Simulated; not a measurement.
## PbAu2: an electron-density study

Space group Fd-3m; the calculation finds a residual pressure of about 7 GPa at this fixed cell.

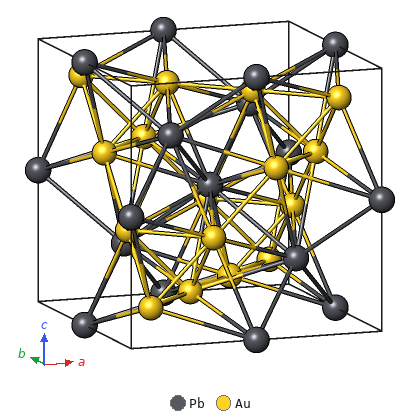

The conventional cell.

Input

```
crystal:
  lattice:
    - [0.0, 3.9635, 3.9635]
    - [3.9635, 0.0, 3.9635]
    - [3.9635, 3.9635, 0.0]
  atoms:
    - { symbol: Pb, position: [0.0, 0.0, 0.0] }
    - { symbol: Pb, position: [0.25, 0.25, 0.25] }
    - { symbol: Au, position: [0.625, 0.625, 0.625] }
    - { symbol: Au, position: [0.125, 0.625, 0.625] }
    - { symbol: Au, position: [0.625, 0.625, 0.125] }
    - { symbol: Au, position: [0.625, 0.125, 0.625] }
basis:
  ecutwfc: 420
  fft_grid_basis: typed
kpoints:
  mp_grid: { grid: [8, 8, 8] }
hamiltonian:
  xc: pbe
scf:
  occupations: { method: gaussian, width: 0.05 }
output:
  forces: true
  stress: true
  eigenvalues: true
  bader: true
  write_density: true
  volumetric_format: npy
  elf: true
```

Launched as:

```sh
dft run input.yaml --threads 2 --pin off --max-ram 4096MiB --backend cpu --events-out ev --progress --plain --runs-dir out
```

The picture shows the conventional cell (a = 7.93 Å, b = 7.93 Å, c = 7.93 Å, α = 90.00°, β = 90.00°, γ = 90.00°).

All numbers below come from an electronic-structure code, DFT PBE, scalar-relativistic, plane waves, PAW.

Core electrons are frozen (PAW), so the maps are meaningful between the atoms, not at the nuclei.

### 1. Bonding charge

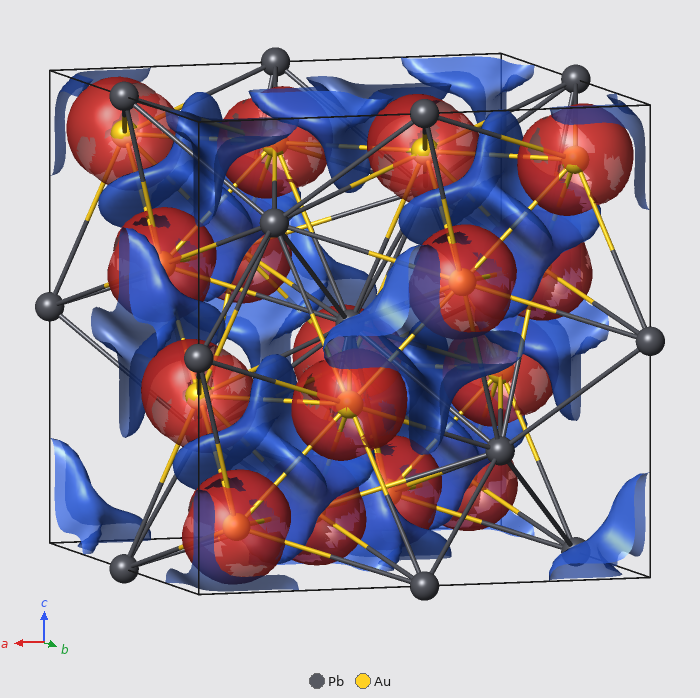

*Deformation density (self-consistent density less superposed neutral spherical atoms): blue surfaces at +0.03 and red ones at −0.03 e/Å³, in the conventional cell seen at an oblique angle (the regions close to the nuclei are left out). Cores are masked to 0.9 Å (Pb) and 0.9 Å (Au).*

Q: What does the deformation density say about the bonding?

A: Au–Au (2.80 Å): Δρ is +0.04 e/Å³ at the midpoint.
Au–Pb (3.29 Å): Δρ is +0.012 e/Å³ at the midpoint.
Pb–Pb (3.43 Å): Δρ is −0.007 e/Å³ at the midpoint.
Over the whole cell, outside the masked cores, the largest gain, 0.05 e/Å³, lies 1.7 Å from a gold nucleus, and the largest loss lies at the edge of the masked core of Au.
The rearranged charge, half the integral of |Δρ|, is about 0.20 e an atom.

### 2. Change of volume

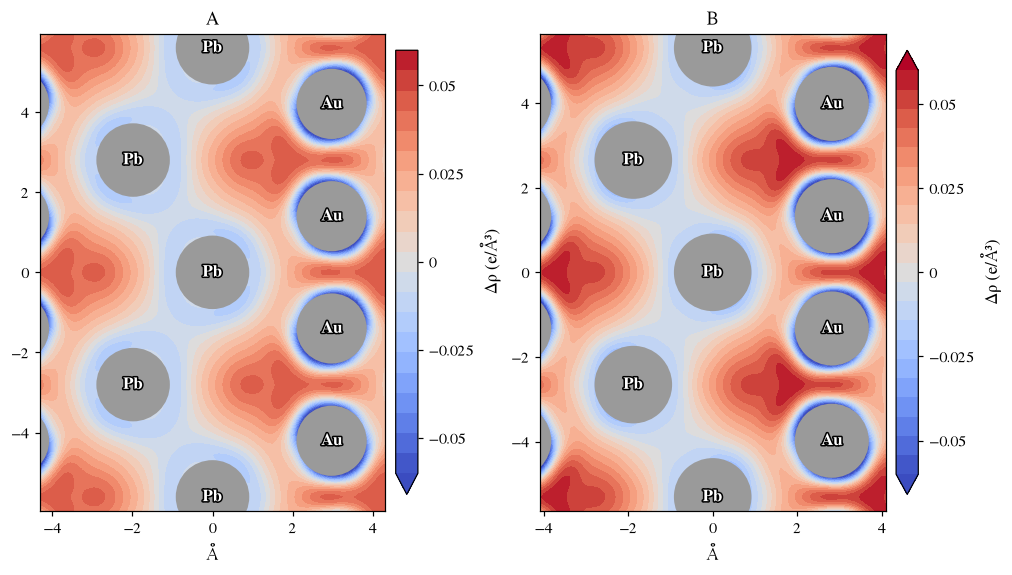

PbAu2: deformation density on the (110) plane of the conventional cell at two volumes, with the same fractional coordinates and one colour scale. Grey discs cover the cores.

Q: How do the two volumes compare, and how does the bonding charge respond?

A: A is the larger cell: B has 85 % of the volume of A.
From A to B, Au–Au goes from 2.80 to 2.65 Å, and Δρ at its midpoint from +0.04 to +0.05 e/Å³.
From A to B, Au–Pb goes from 3.29 to 3.11 Å, and Δρ at its midpoint from +0.012 to +0.017 e/Å³.
The pressure is 7 GPa in A and 38 GPa in B.
The rearranged charge is 0.20 e an atom in A and 0.20 e in B.

### 3. Moving an atom

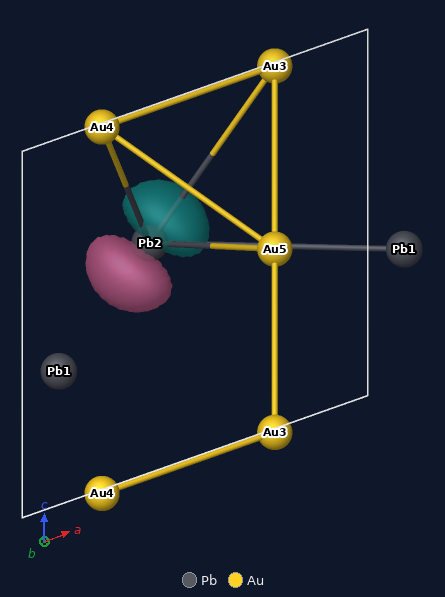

PbAu2: one atom of the 6-atom cell (and its periodic copies) was moved a little. Density after less density before, teal at +0.4 and pink at −0.4 e/Å³, seen along the b axis; cell a = 5.61 Å, b = 5.61 Å, c = 5.61 Å, α = 60.00°, β = 60.00°, γ = 60.00°. The lobes lie largely inside the PAW sphere, where the density is a smoothed one.

Q: Which atom moved, and which way?

A: Pb2 moved towards the teal lobe, up and to the right in the picture. In the run the shift was 0.10 Å along [1 −1 1] in the axes of the cell drawn.

Q: What restoring force does the calculation give for this move?

A: The force on it changes by 0.32 eV/Å along the move, against it: a stiffness of about 3.2 eV/Å² for this sublattice shift.

### 4. Putting it together

The two pressures give a mean stiffness −ΔP/Δln V of about 186 GPa over this range, with the atoms held at their fractional positions.

Run times: 19 s (base cell), 20 s (scaled cell) and 52 s (moved atom), on 2 threads of Arm Neoverse V1, on a shared host.
